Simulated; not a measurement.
## Electronic structure of HfZr5 in real space

Input file:

```
crystal:
  lattice:
    - [0.0, 0.0, -5.1531521913]
    - [-4.8408658931, -2.7948752264, 0.0]
    - [0.0, 5.5897504529, 0.0]
  atoms:
    - { symbol: Zr, position: [0.75, 0.6666666667, 0.6666666667] }
    - { symbol: Zr, position: [0.75, 0.0, 0.3333333333] }
    - { symbol: Zr, position: [0.75, 0.3333333333, 1.0] }
    - { symbol: Hf, position: [0.25, 0.3333333333, 0.3333333333] }
    - { symbol: Zr, position: [0.25, 0.6666666667, 1.0] }
    - { symbol: Zr, position: [0.25, 1.0, 0.6666666667] }
basis:
  ecutwfc: 420
kpoints:
  mp_grid: { grid: [8, 9, 9] }
hamiltonian:
  xc: pbe
scf:
  occupations: { method: gaussian, width: 0.1 }
output:
  forces: true
  stress: true
  eigenvalues: true
  write_density: true
  write_potential: true
  elf: true
  volumetric_format: npy
relax:
  adjacent_minimum: "off"
  f_tol: 0.015
  max_steps: 60
  cell: { stress_tol: 0.15 }
```

Run with:

```sh
dft run input.yaml --threads 1 --pin off --max-ram 2560MiB --backend cpu --events-out ev --progress --plain --runs-dir out
```

Below, planes, directions and counts refer to the conventional cell (a = 5.59 Å, b = 5.59 Å, c = 5.15 Å, α = 90.00°, β = 90.00°, γ = 120.00°).

The fields are those of the relaxed geometry.

Space group P-62m; a cell that goes back to a database of computed crystals (as listed there, or changed since), not necessarily the ambient phase.

Theory: DFT PBE, scalar-relativistic, plane waves, PAW.

Core electrons are frozen (PAW), and the valence fields are smoothed inside the atomic spheres.

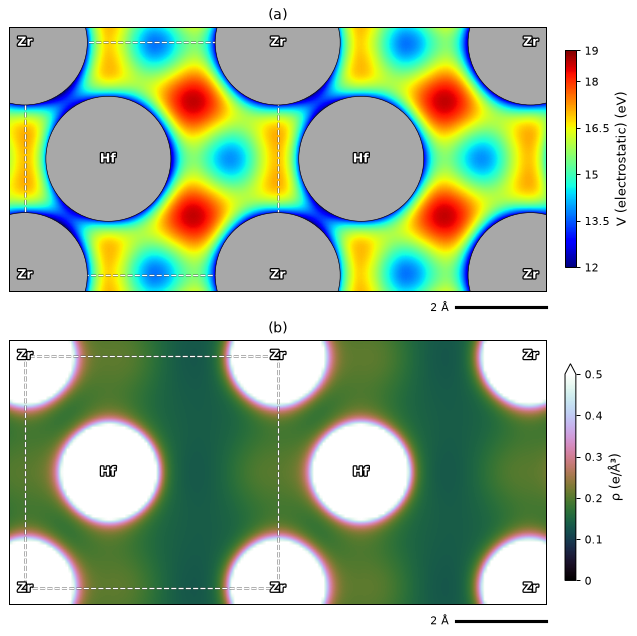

Figure 1. (a) electrostatic potential energy of an electron; (b) valence electron density on the (100) plane of the conventional cell. Grey discs cover the atomic cores in the potential map.

Read the bonding off the picture.

- The plane passes through Zr and Hf nuclei.
- Hf–Zr (3.17 Å): ρ at the midpoint is about 0.18 e/Å³.
- Between the atoms the lowest density in this plane is 0.13 e/Å³.
- Outside the cores the potential energy rises away from the atoms and is highest about 2.3 Å from the nearest atoms; its zero is arbitrary.

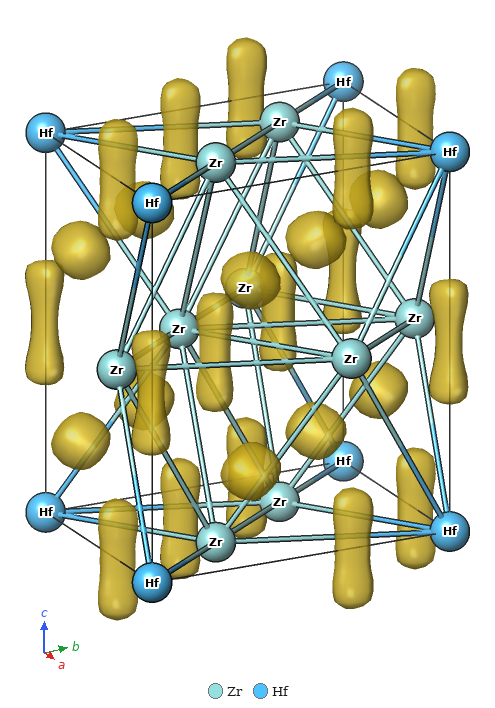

Figure 2. Isosurface of the ELF at 0.65 (yellow), seen slightly off an axis. Only the valence region is drawn (cores and ρ < 0.01 e/Å³ removed). Sticks mark near contacts.

What do the ELF domains correspond to?

The surface consists of twelve pockets between the atoms, centred on no nucleus (multi-centre or interstitial), counted in one cell of 6 atoms. Any copies at cell faces, edges or corners count once.


Hf–Zr (3.17 Å): the ELF is about 0.20 at the midpoint (no localised pair shows between them). Zr–Zr (3.18 Å): the ELF is about 0.20 at the midpoint: no localised pair shows between them.

Does the calculation make it a metal, or give it a gap?

It is metallic or semimetallic at this level of theory: no gap opens.

Time and hardware: the PBE cell relaxation behind this (6 atoms in its input) took 7.1 min of wall time on one thread (processor not recorded). The program was a development build.
